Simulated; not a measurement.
## Geometry relaxation of ScIrP (part 1 of 2)

ScIrP (P-62m, 9 atoms in the cell), computed with DFT PBE, scalar-relativistic, plane waves, PAW, no spin polarisation.

The structure derives from a Materials Project entry. Figures and captions count atoms from 1; the log counts them from 0 in places.

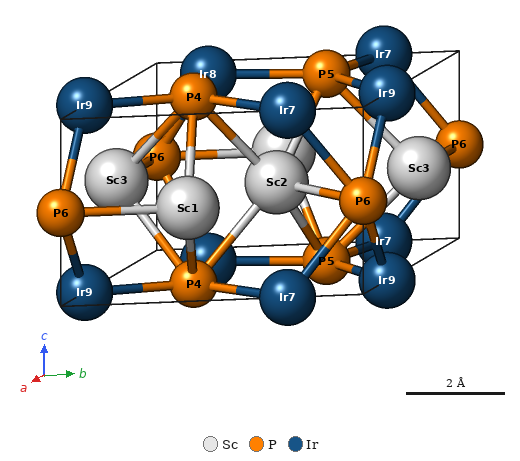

*The structure as given in the input (ball-and-stick view of the cell of the calculation, seen slightly off an axis; atoms are numbered from 1 in the order of the input).*

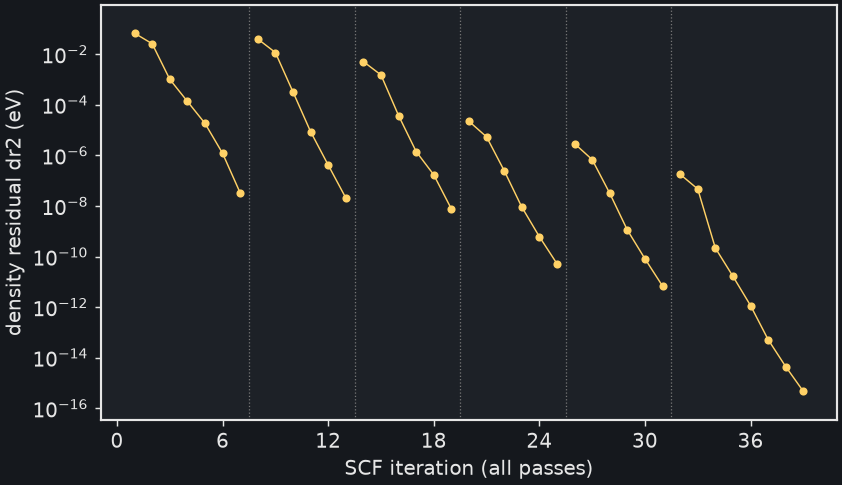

*Convergence of the self-consistent field: density residual dr2 against the SCF iteration. The dotted lines part the SCF passes of the relaxation: geometry steps, rejected trials and re-solves on a re-selected basis.*

The 6 passes take 6 to 8 iterations each, 39 in all.

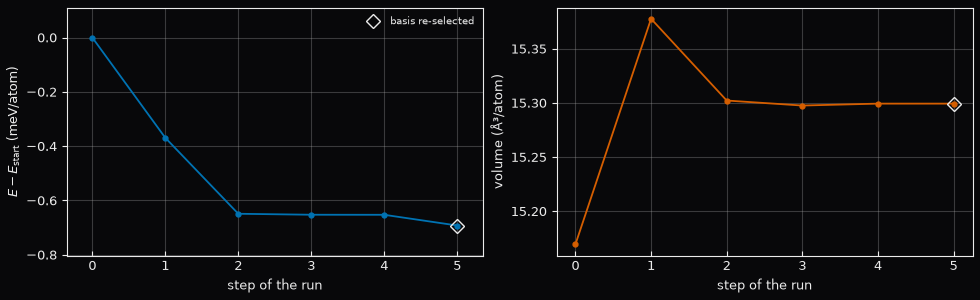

*Progress of the relaxation, step by step (the first geometry is step 0 here and step 1 in the log).*

The energy falls by 0.7 meV per atom in 4 geometry steps. Largest force component: 0.045 eV/Å at the start, 0.0002 eV/Å at the end. The pressure goes from 1.60 to 0.00 GPa. The largest moves relative to the cell, 0.006 Å, are those of Sc1, Sc2 and Sc3. By element the largest moves are Sc 0.006 Å, Ir 0.001 Å. P stays in place. A last SCF at the same geometry on a re-selected plane-wave basis shifts the energy by next to nothing (0.0 meV per atom). (Atoms are counted from 1 in the order of the input.)

The input and output of the run follow.

## The input
```yaml
crystal:
  lattice:
    - [6.3463454455, 0.0, 0.0]
    - [-3.1731727227, 5.496096377, 0.0]
    - [0.0, 0.0, 3.91412633]
  atoms:
    - { symbol: Sc, position: [0.0, 0.41946679, 0.5] }
    - { symbol: Sc, position: [0.58053321, 0.58053321, 0.5] }
    - { symbol: Sc, position: [0.41946679, 0.0, 0.5] }
    - { symbol: P, position: [0.66666667, 0.33333333, 0.0] }
    - { symbol: P, position: [0.33333333, 0.66666667, 0.0] }
    - { symbol: P, position: [0.0, 0.0, 0.5] }
    - { symbol: Ir, position: [0.0, 0.75034332, 0.0] }
    - { symbol: Ir, position: [0.24965668, 0.24965668, 0.0] }
    - { symbol: Ir, position: [0.75034332, 0.0, 0.0] }
basis:
  ecutwfc: 420
  ecutrho_ratio: 4
kpoints:
  mp_grid: { grid: [6, 6, 10] }
hamiltonian:
  xc: pbe
scf:
  occupations: { method: gaussian, width: 0.05 }
output:
  forces: true
  stress: true
  eigenvalues: true
relax:
  f_tol: 0.01
  max_steps: 60
  cell: { stress_tol: 0.04 }
```

Run as:
```bash
dft run input.yaml --threads 2 --pin off --max-ram 5120MiB --backend cpu --events-out ev --progress --plain --runs-dir out
```

## The program's output
```
Engine: dft, aarch64-unknown-linux-gnu
Pseudopotentials: kind: paw
Pseudopotential: Sc, paw, valence charge 11, recommended cutoff 420 eV (normal), Sc.paw
Pseudopotential: P, paw, valence charge 5, recommended cutoff 420 eV (normal), P.paw
Pseudopotential: Ir, paw, valence charge 17, recommended cutoff 420 eV (normal), Ir.paw
Functional definition: PBE
  parameter kappa = 0.804
  parameter beta = 0.06672455060314922
  exchange = pbe_x(kappa = kappa, mu = beta*pi^2/3)
  correlation = pbe_c(beta = beta)
Crystal: 9 atoms, lattice volume = 136.525 Å³
Basis set: ecut = 420 eV, 2713 PW (Γ), exchange–correlation on 90×90×54 points (8 copies of the dense FFT grid, shifted against one another)
Bands: 60, of which v1, the nominal top of the filled ones, is band 50 counted from 1 (49 counted from 0)
Symmetry: 12 space group operations
Space group: P-62m (ITA 189), of the structure as read, at distance tolerance 5.1e-5 Å
k-points: 42 of 360 (time reversal used)
Non-local potential: Sc, projectors of the file, l = 0: 3, l = 1: 2, l = 2: 3, l = 3: 1
Non-local potential: P, projectors of the file, l = 0: 2, l = 1: 2, l = 2: 2
Non-local potential: Ir, projectors of the file, l = 0: 3, l = 1: 2, l = 2: 2, l = 3: 1
PAW form: soft (Blöchl's): semilocal exchange-correlation on the pseudo side does not see the compensation charge
PAW one-centre angular grid: Sc, 590 points (default); XC on 64 Gauss nodes
PAW one-centre angular grid: P, 110 points (default); XC on 64 Gauss nodes
PAW one-centre angular grid: Ir, 590 points (default); XC on 64 Gauss nodes
Initial density: superposition of atomic densities (neutral atoms: chi_scale 0, normalization atom), corrected by the library's trained network
Initial wavefunctions: pseudopotential atomic-orbital guess
Functional: x = pbe(κ = 0.804, μ = 0.2195149727645171), c = pbe(β = 0.06672455060314922)
SCF iter   1: F=—  HF=-44491.168880 eV  |F-HF|=—  |Δ(HF+E_count)|=         —  Δρ=7.15e-3  dr2=6.78e-2  ethr=1.77e-3  ⟨swp⟩=6.2  Hψ=9147  notcnv=0  defer=2
preconditioner: auto → Kerker (q_TF=auto, 2.586 Å⁻¹)  [metal: Δε(μ)=0.044 eV  Ē_g=6.555 eV  σ=0.050 eV  W_gap=0.43  n_scr=44 (ndim 8)  ℏωp=22.7 eV  f_vac=0.000  D(μ)=4.64/eV (n_scr^D=32)]
SCF iter   2: F=—  HF=-44491.160292 eV  |F-HF|=—  |Δ(HF+E_count)|=   8.59e-3  Δρ=4.00e-3  dr2=2.60e-2  ethr=6.85e-5  ⟨swp⟩=2.0  Hψ=3218  notcnv=0  defer=123
SCF iter   3: F=—  HF=-44491.155296 eV  |F-HF|=—  |Δ(HF+E_count)|=   5.00e-3  Δρ=8.32e-4  dr2=1.02e-3  ethr=2.63e-5  ⟨swp⟩=2.0  Hψ=3583  notcnv=0  defer=123
SCF iter   4: F=—  HF=-44491.155128 eV  |F-HF|=—  |Δ(HF+E_count)|=   1.69e-4  Δρ=2.39e-4  dr2=1.37e-4  ethr=1.03e-6  ⟨swp⟩=2.0  Hψ=3165  notcnv=0  defer=123
SCF iter   5: F=—  HF=-44491.155100 eV  |F-HF|=—  |Δ(HF+E_count)|=   2.75e-5  Δρ=8.11e-5  dr2=1.85e-5  ethr=1.38e-7  ⟨swp⟩=2.1  Hψ=3372  notcnv=0  defer=123
SCF iter   6: F=—  HF=-44491.155143 eV  |F-HF|=—  |Δ(HF+E_count)|=   4.29e-5  Δρ=2.10e-5  dr2=1.21e-6  ethr=1.87e-8  ⟨swp⟩=2.1  Hψ=3213  notcnv=0  defer=130
SCF iter   7: F=-44491.155143 eV  HF=-44491.155143 eV  |F-HF|=1.54e-8  |Δ(HF+E_count)|=   2.28e-7  Δρ=3.93e-6  dr2=3.30e-8  ethr=1.01e-10  ⟨swp⟩=8.6  Hψ=10517  notcnv=0
SCF 1 converged in 7 iterations: F = -44491.155143 eV  dr2 = 3.30e-8
  greatest PAW one-centre occupation: 1.000 electrons in one spin orbital (limit 2), on the Ir atom at site 8 (counted from 0), in its partial waves of l = 0
relax step   1: F+E_penalty+E_count = -44491.15514272 eV  Δ(F+E_penalty+E_count) = +0.000e0 eV  max|allowed force component| = 4.455e-2 eV/Å  Δτ_max = 0.0000 Å  P = +1.596 GPa  Ω = 136.525 Å³  (7 SCF iters, dr2 threshold 1.00e-7 eV, accepted)
Crystal: 9 atoms, lattice volume = 138.400 Å³
Basis set: ecut = 420 eV, 2737 PW (Γ), exchange–correlation on 90×90×54 points (8 copies of the dense FFT grid, shifted against one another)
Initial density: handed on by an earlier stage of this run
Initial wavefunctions: those handed on with the density
iter 1 solved again at ethr=3.98e-5 eV; its pass at ethr=3.10e-3 eV (dr2=3.94e-2 eV) is discarded
SCF iter   1: F=—  HF=-44491.163944 eV  |F-HF|=—  |Δ(HF+E_count)|=         —  Δρ=3.03e-3  dr2=4.01e-2  ethr=3.98e-5  ⟨swp⟩=1.2  Hψ=11224  notcnv=0
preconditioner: auto → Kerker (q_TF=auto, 2.580 Å⁻¹)  [metal: Δε(μ)=0.039 eV  Ē_g=6.540 eV  σ=0.050 eV  W_gap=0.37  n_scr=44 (ndim 8)  ℏωp=22.5 eV  f_vac=0.000  D(μ)=4.14/eV (n_scr^D=32)]
SCF iter   2: F=—  HF=-44491.160147 eV  |F-HF|=—  |Δ(HF+E_count)|=   3.80e-3  Δρ=1.47e-3  dr2=1.17e-2  ethr=3.98e-5  ⟨swp⟩=1.0  Hψ=2522  notcnv=0
SCF iter   3: F=—  HF=-44491.158509 eV  |F-HF|=—  |Δ(HF+E_count)|=   1.64e-3  Δρ=2.60e-4  dr2=3.25e-4  ethr=1.18e-5  ⟨swp⟩=2.0  Hψ=2827  notcnv=0
SCF iter   4: F=—  HF=-44491.158467 eV  |F-HF|=—  |Δ(HF+E_count)|=   4.21e-5  Δρ=6.47e-5  dr2=8.74e-6  ethr=3.28e-7  ⟨swp⟩=2.0  Hψ=3454  notcnv=0
iter 5 did not close the SCF: its close was put off for the readings that it lacked (scf_convergence_deferred on its scf_iter line)
SCF iter   5: F=-44491.158465 eV  HF=-44491.158465 eV  |F-HF|=1.56e-7  |Δ(HF+E_count)|=   1.59e-6  Δρ=1.52e-5  dr2=4.19e-7  ethr=8.83e-9  ⟨swp⟩=2.0  Hψ=3546  notcnv=0
SCF iter   6: F=-44491.158465 eV  HF=-44491.158465 eV  |F-HF|=8.13e-9  |Δ(HF+E_count)|=   6.08e-8  Δρ=3.89e-6  dr2=2.10e-8  ethr=4.23e-10  ⟨swp⟩=4.1  Hψ=10061  notcnv=0
SCF 2 converged in 6 iterations: F = -44491.158465 eV  dr2 = 2.10e-8
  greatest PAW one-centre occupation: 1.000 electrons in one spin orbital (limit 2), on the Ir atom at site 6 (counted from 0), in its partial waves of l = 0
relax step   2: F+E_penalty+E_count = -44491.15846488 eV  Δ(F+E_penalty+E_count) = -3.322e-3 eV  max|allowed force component| = 3.811e-2 eV/Å  Δτ_max = 0.0103 Å  P = -0.941 GPa  Ω = 138.400 Å³  energy of the carried Pulay correction = -5.830e-4 eV  (6 SCF iters, dr2 threshold 9.00e-7 eV, accepted)
Crystal: 9 atoms, lattice volume = 137.720 Å³
iter 1 solved again at ethr=5.18e-6 eV; its pass at ethr=3.10e-3 eV (dr2=5.13e-3 eV) is discarded
SCF iter   1: F=—  HF=-44491.161630 eV  |F-HF|=—  |Δ(HF+E_count)|=         —  Δρ=1.10e-3  dr2=5.12e-3  ethr=5.18e-6  ⟨swp⟩=1.4  Hψ=9027  notcnv=0
preconditioner: auto → Kerker (q_TF=auto, 2.582 Å⁻¹)  [metal: Δε(μ)=0.032 eV  Ē_g=6.535 eV  σ=0.050 eV  W_gap=0.35  n_scr=44 (ndim 8)  ℏωp=22.6 eV  f_vac=0.000  D(μ)=4.44/eV (n_scr^D=32)]
SCF iter   2: F=—  HF=-44491.161157 eV  |F-HF|=—  |Δ(HF+E_count)|=   4.73e-4  Δρ=5.41e-4  dr2=1.52e-3  ethr=5.17e-6  ⟨swp⟩=1.0  Hψ=2522  notcnv=0
SCF iter   3: F=—  HF=-44491.160946 eV  |F-HF|=—  |Δ(HF+E_count)|=   2.10e-4  Δρ=9.60e-5  dr2=3.78e-5  ethr=1.53e-6  ⟨swp⟩=2.0  Hψ=2844  notcnv=0
SCF iter   4: F=—  HF=-44491.160984 eV  |F-HF|=—  |Δ(HF+E_count)|=   3.72e-5  Δρ=2.76e-5  dr2=1.42e-6  ethr=3.82e-8  ⟨swp⟩=2.0  Hψ=3475  notcnv=0
iter 5 did not close the SCF: its close was put off for the readings that it lacked (scf_convergence_deferred on its scf_iter line)
SCF iter   5: F=-44491.160983 eV  HF=-44491.160983 eV  |F-HF|=1.16e-7  |Δ(HF+E_count)|=   1.97e-7  Δρ=1.04e-5  dr2=1.71e-7  ethr=1.43e-9  ⟨swp⟩=2.1  Hψ=3659  notcnv=0
SCF iter   6: F=-44491.160983 eV  HF=-44491.160983 eV  |F-HF|=2.54e-9  |Δ(HF+E_count)|=   3.58e-8  Δρ=2.19e-6  dr2=7.67e-9  ethr=1.73e-10  ⟨swp⟩=2.2  Hψ=7558  notcnv=0
SCF 3 converged in 6 iterations: F = -44491.160983 eV  dr2 = 7.67e-9
  greatest PAW one-centre occupation: 1.000 electrons in one spin orbital (limit 2), on the Ir atom at site 7 (counted from 0), in its partial waves of l = 0
relax step   3: F+E_penalty+E_count = -44491.16098339 eV  Δ(F+E_penalty+E_count) = -2.519e-3 eV  max|allowed force component| = 1.327e-2 eV/Å  Δτ_max = 0.0044 Å  P = -0.026 GPa  Ω = 137.720 Å³  energy of the carried Pulay correction = -3.726e-4 eV  (6 SCF iters, dr2 threshold 9.00e-7 eV, accepted)
Crystal: 9 atoms, lattice volume = 137.678 Å³
iter 1 solved again at ethr=2.11e-8 eV; its pass at ethr=3.10e-3 eV (dr2=2.09e-5 eV) is discarded
SCF iter   1: F=—  HF=-44491.160960 eV  |F-HF|=—  |Δ(HF+E_count)|=         —  Δρ=1.23e-4  dr2=2.23e-5  ethr=2.11e-8  ⟨swp⟩=2.8  Hψ=10906  notcnv=0
preconditioner: auto → Kerker (q_TF=auto, 2.582 Å⁻¹)  [metal: Δε(μ)=0.035 eV  Ē_g=6.545 eV  σ=0.050 eV  W_gap=0.37  n_scr=44 (ndim 8)  ℏωp=22.6 eV  f_vac=0.000  D(μ)=4.34/eV (n_scr^D=32)]
SCF iter   2: F=—  HF=-44491.161017 eV  |F-HF|=—  |Δ(HF+E_count)|=   5.70e-5  Δρ=6.22e-5  dr2=5.41e-6  ethr=2.11e-8  ⟨swp⟩=1.0  Hψ=2520  notcnv=0
SCF iter   3: F=—  HF=-44491.161015 eV  |F-HF|=—  |Δ(HF+E_count)|=   1.47e-6  Δρ=1.02e-5  dr2=2.51e-7  ethr=5.46e-9  ⟨swp⟩=2.2  Hψ=3127  notcnv=0
iter 4 did not close the SCF: its close was put off for the readings that it lacked (scf_convergence_deferred on its scf_iter line)
SCF iter   4: F=-44491.161015 eV  HF=-44491.161015 eV  |F-HF|=2.63e-9  |Δ(HF+E_count)|=   5.82e-8  Δρ=2.77e-6  dr2=9.16e-9  ethr=2.54e-10  ⟨swp⟩=2.0  Hψ=3385  notcnv=0
iter 5 did not close the SCF: its close was put off for the readings that it lacked (scf_convergence_deferred on its scf_iter line)
SCF iter   5: F=-44491.161015 eV  HF=-44491.161015 eV  |F-HF|=3.06e-10  |Δ(HF+E_count)|=   1.03e-9  Δρ=6.21e-7  dr2=6.13e-10  ethr=9.25e-12  ⟨swp⟩=2.0  Hψ=3537  notcnv=0
SCF iter   6: F=-44491.161015 eV  HF=-44491.161015 eV  |F-HF|=2.91e-11  |Δ(HF+E_count)|=  5.82e-11  Δρ=1.65e-7  dr2=5.25e-11  ethr=1.00e-12  ⟨swp⟩=1.0  Hψ=6498  notcnv=0
SCF 4 converged in 6 iterations: F = -44491.161015 eV  dr2 = 5.25e-11
relax step   4: F+E_penalty+E_count = -44491.16101499 eV  Δ(F+E_penalty+E_count) = -3.160e-5 eV  max|allowed force component| = 5.494e-3 eV/Å  Δτ_max = 0.0007 Å  P = +0.018 GPa  Ω = 137.678 Å³  energy of the carried Pulay correction = -3.596e-4 eV  (6 SCF iters, dr2 threshold 2.04e-8 eV, accepted)
Crystal: 9 atoms, lattice volume = 137.694 Å³
iter 1 solved again at ethr=2.76e-9 eV; its pass at ethr=3.10e-3 eV (dr2=2.73e-6 eV) is discarded
SCF iter   1: F=—  HF=-44491.160973 eV  |F-HF|=—  |Δ(HF+E_count)|=         —  Δρ=4.14e-5  dr2=2.92e-6  ethr=2.76e-9  ⟨swp⟩=2.8  Hψ=10953  notcnv=0
preconditioner: auto → Kerker (q_TF=auto, 2.582 Å⁻¹)  [metal: Δε(μ)=0.035 eV  Ē_g=6.545 eV  σ=0.050 eV  W_gap=0.37  n_scr=44 (ndim 8)  ℏωp=22.6 eV  f_vac=0.000  D(μ)=4.33/eV (n_scr^D=32)]
SCF iter   2: F=—  HF=-44491.161017 eV  |F-HF|=—  |Δ(HF+E_count)|=   4.47e-5  Δρ=2.07e-5  dr2=6.85e-7  ethr=2.76e-9  ⟨swp⟩=1.0  Hψ=2520  notcnv=0
SCF iter   3: F=—  HF=-44491.161017 eV  |F-HF|=—  |Δ(HF+E_count)|=   1.39e-7  Δρ=3.72e-6  dr2=3.18e-8  ethr=6.92e-10  ⟨swp⟩=2.1  Hψ=3050  notcnv=0
iter 4 did not close the SCF: its close was put off for the readings that it lacked (scf_convergence_deferred on its scf_iter line)
SCF iter   4: F=-44491.161017 eV  HF=-44491.161017 eV  |F-HF|=3.49e-10  |Δ(HF+E_count)|=   7.69e-9  Δρ=9.39e-7  dr2=1.12e-9  ethr=3.22e-11  ⟨swp⟩=2.0  Hψ=3341  notcnv=0
iter 5 did not close the SCF: its close was put off for the readings that it lacked (scf_convergence_deferred on its scf_iter line)
SCF iter   5: F=-44491.161017 eV  HF=-44491.161017 eV  |F-HF|=5.09e-11  |Δ(HF+E_count)|=  1.24e-10  Δρ=2.19e-7  dr2=8.20e-11  ethr=1.13e-12  ⟨swp⟩=2.0  Hψ=3513  notcnv=0
SCF iter   6: F=-44491.161017 eV  HF=-44491.161017 eV  |F-HF|=7.28e-12  |Δ(HF+E_count)|=  7.28e-12  Δρ=6.05e-8  dr2=6.84e-12  ethr=1.00e-12  ⟨swp⟩=1.4  Hψ=5438  notcnv=0
SCF 5 converged in 6 iterations: F = -44491.161017 eV  dr2 = 6.84e-12
relax step   5: F+E_penalty+E_count = -44491.16101733 eV  Δ(F+E_penalty+E_count) = -2.344e-6 eV  max|allowed force component| = 1.768e-4 eV/Å  Δτ_max = 0.0003 Å  P = +0.001 GPa  Ω = 137.694 Å³  energy of the carried Pulay correction = -3.646e-4 eV  (6 SCF iters, dr2 threshold 7.24e-9 eV, accepted)
Initial wavefunctions: pseudopotential atomic-orbital guess (no wavefunctions were taken with the density)
iter 1 solved again at ethr=5.99e-7 eV; its pass at ethr=3.10e-3 eV (dr2=5.93e-4 eV) is discarded
```

Cost: the PBE cell relaxation behind this (9 atoms in its input) took 2.2 min on 2 threads of Arm Neoverse V1, with a peak memory of 0.58 GiB. The host was shared with other jobs. The program was a development build.
